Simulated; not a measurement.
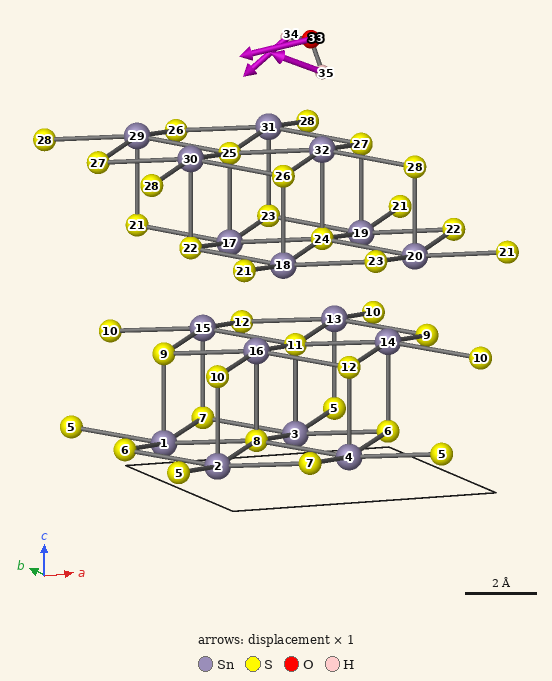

This is a constrained relaxation of a slab of composition Sn₁₆H₂S₁₆O (cut from the Cmcm phase). The starting structure is drawn; purple arrows show the displacements, at their true length.

The picture is a ball-and-stick view of the cell of the calculation, outlined in the plane, without the vacuum (origin shifted), seen slightly off an axis.

Case: 1 H2O a cell, tilted, over a top Sn site. The slab is the (0 1 0) face of SnS with H2O on it. 16 atoms are held fixed.

Level of theory: DFT PBE+D3(BJ), scalar-relativistic, plane waves, PAW. Settings: plane-wave cutoff 420 eV; k-point mesh 2 × 2 × 1; occupations gaussian; smearing width 0.05 eV; no spin polarisation; dipole correction; atoms relaxed in a fixed cell; force threshold 0.04 eV/Å; at most 100 steps.

**What happened in the run?**

The energy falls by 0.280 eV per cell of the calculation in 39 accepted moves (50 points after the start). Largest force component left free by the constraints: 0.84 eV/Å at the start, 0.015 eV/Å at the end. The line search rejected the trial steps at points 27, 29, 32, 36, 38, 41 of the run, counted from 0. 5 steps only repeated the SCF at the same geometry. The forces were under the threshold at step 6 (counted from 0), but the run went on from there. The largest move is that of O33, 2.12 Å at 78° to the normal (−c side). By element the largest moves are O 2.12 Å, H 1.71 Å, Sn 0.25 Å, S 0.08 Å. The cell stays as it was. Some distances before and after: S25–Sn32 2.886 → 3.034 Å, S28–Sn32 2.886 → 2.749 Å, Sn19–S23 2.886 → 3.018 Å, Sn19–S22 2.886 → 2.763 Å. Bond angles that change, for instance: S27–Sn32–S28 89.4° → 94.9°, Sn19–S21–Sn20 89.4° → 94.3°, S27–Sn29–S28 89.4° → 85.2°.

Limits of the set-up: the periodic images lie only 8.1 Å apart, so the values are limited by the cell's size.

The PBE+D3(BJ) relaxation behind this (35 atoms in its input) needed 15 min (wall time) on 4 threads of Intel Xeon 6975P-C (Granite Rapids), with a peak memory of 6.5 GiB. The command was `dft run input.yaml --threads 4 --pin off --max-ram 10240MiB --backend cpu --events-out ev --progress --plain --runs-dir out`. The host was shared with other jobs. The program was a development build.
